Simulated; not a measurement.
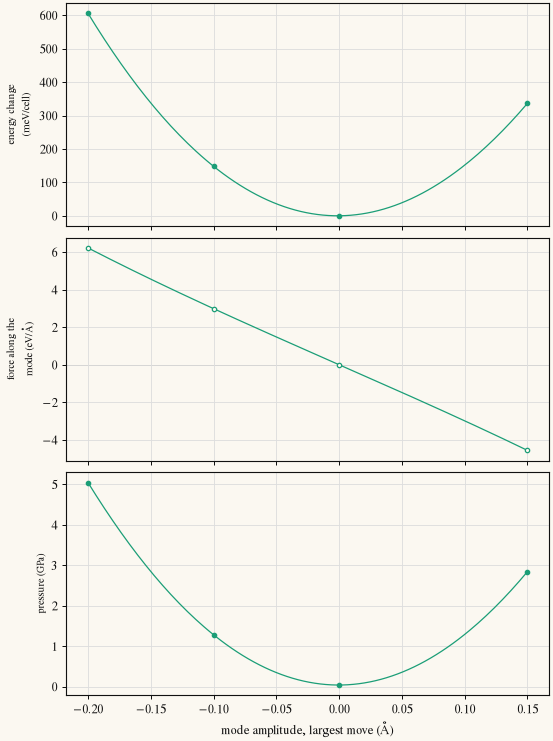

The figure shows the energy change, force along the mode and pressure against mode amplitude for HfN, space group F-43m (No. 216).

Starting cell:
```
CELL_PARAMETERS angstrom
0.00000 -2.43353 -2.43353
0.00000 2.43353 -2.43353
4.86707 0.00000 0.00000
ATOMIC_POSITIONS crystal
Hf 0.50000 0.50000 0.50000
Hf 0.00000 0.00000 0.00000
N 0.00000 0.50000 0.25000
N 0.50000 0.00000 0.75000
```

Displacement pattern for amplitude 1 (x, y, z for each atom, in the order of the cell):
```json
{"atom": "Hf1", "x": "0.00", "y": "-0.06", "z": "-0.06"}
{"atom": "Hf2", "x": "0.00", "y": "-0.06", "z": "-0.06"}
{"atom": "N3", "x": "0.00", "y": "0.71", "z": "0.71"}
{"atom": "N4", "x": "0.00", "y": "0.71", "z": "0.71"}
```

Computed with an electronic-structure code: a normal mode of the cell frozen into a crystal at growing amplitude, by plane-wave density functional theory with PAW datasets, free energies less that of the undisturbed cell, pressure positive in compression; scalar-relativistic. Level: PBEsol, no spin polarisation.

| setting | value |
| --- | --- |
| wave cutoff | 420 eV |
| k mesh | 18×18×12 |
| occupations | Gaussian |
| smearing width | 0.15 eV |
| k shift | (0, 0, 0) (mesh steps) |
| start | relaxed |

### Is the given structure stable along this path?

Yes: the energy rises on both sides of the starting structure, which is therefore a minimum along this path.

### How does the force along the mode vary with mode amplitude?

It falls from 6.2 eV/Å at mode amplitude −0.20 Å to −4.6 eV/Å at 0.15 Å, and changes sign near 0.00 Å.

### What does the pressure do across the range?

It goes from 5.045 GPa at mode amplitude −0.20 Å to 2.843 GPa at 0.15 Å, not monotonically, with a low of 0.037 GPa at 0.00 Å.

Time and hardware: 4 of the runs behind this (PBEsol single point; inputs of 4 atoms) needed 38 s to 2.4 min of wall time each, on 2 threads of Intel Xeon Platinum 8259CL (Skylake/Cascade Lake). Launch command: `dft run input.yaml --threads 2 --pin off --max-ram 5120MiB --backend cpu --events-out ev --progress --plain --runs-dir out`. The hosts were shared, so the times are rough. The program was a development build.
